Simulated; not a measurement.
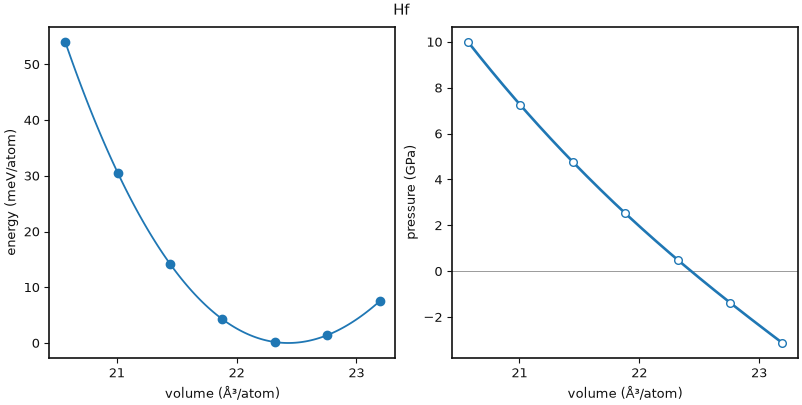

The plot gives the computed energy and pressure against volume for Hf, space group Fm-3m (No. 225).

Cell as given: a = 3.140 Å, b = 3.140 Å, c = 3.140 Å, α = 60.00°, β = 60.00°, γ = 60.00°; 1 atom.

How it was computed, with an electronic-structure code: plane-wave DFT, no spin polarisation; energies at scaled volumes of the given cell, shape and fractions fixed, counted from the fit's minimum, third-order Birch-Murnaghan fit. Level: r2SCAN.

```tsv
setting	value
k mesh	10×10×10
occupations	Fermi–Dirac
smearing width	0.05 eV
potentials	built-in PAW
wave cutoff	500 eV
density cutoff	2000 eV
```

### Give the fitted equation-of-state parameters.

A third-order Birch–Murnaghan fit gives V0 = 22.43 Å³/atom, B0 = 97.6 GPa and B′ = 3.8.

### Read off the course of the pressure.

It falls from 10.01 GPa at volume 20.57 Å³/atom to −3.13 GPa at 23.20 Å³/atom, and changes sign near 22.44 Å³/atom.

Time and hardware: the r2SCAN equation of state behind this took 17 s of wall time on 2 threads of Arm Neoverse N1. The host was shared, and the program was a development build.
